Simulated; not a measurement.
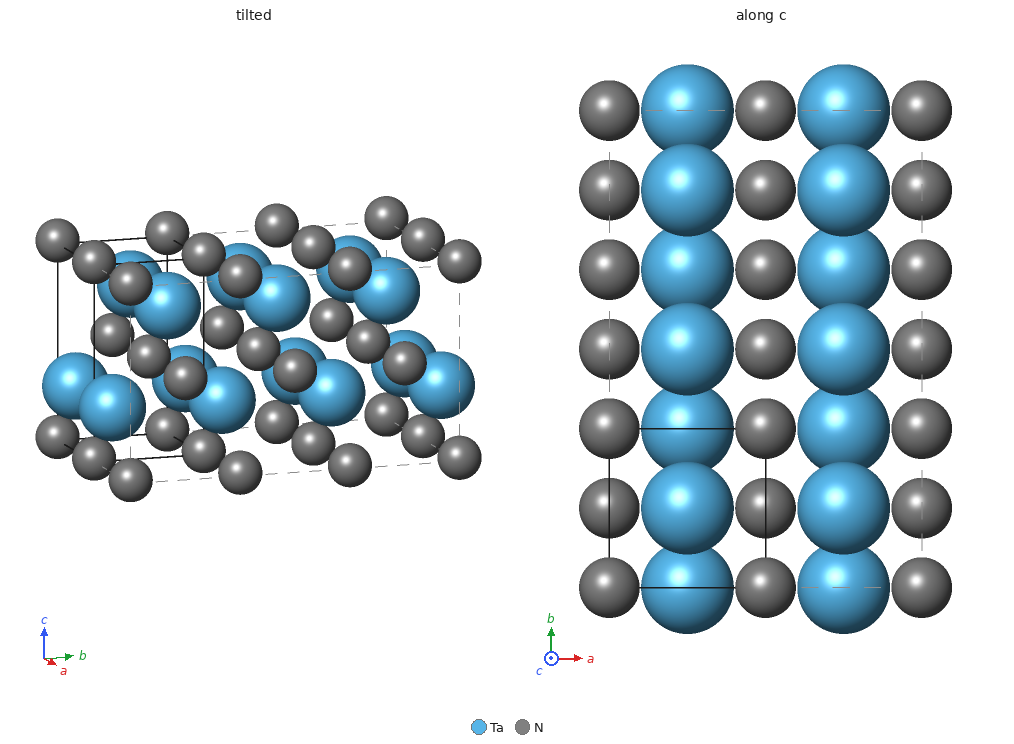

This spheres-only model is shown slightly off an axis and along the c axis. The structure is repeated 2×3×1 times; solid lines mark one conventional unit cell.

What structure is drawn here?

The stoichiometry is TaN. The symmetry is that of Amm2 (No. 38), on a base-centred orthorhombic lattice. Atoms per cell: 4 (2 Ta, 2 N). The neighbours of Ta are eight Ta and six N. Each N has six Ta in a trigonal prismatic arrangement.

The structure comes from a structure as deposited in the Crystallography Open Database. The cell was then strained or its atoms displaced on purpose. A calculation with the program used it as input.

At this level of theory the cell isn't at rest (force components up to 1.3 eV/Å), so its distances can differ from those at equilibrium, the more so the softer the solid.

Cost: the PBE single point behind this (4 atoms in its input) took 64 s (wall time) on 2 threads of AMD EPYC (Zen 3), with a peak memory of 0.98 GiB. The host was shared with other jobs. The program was a development build.
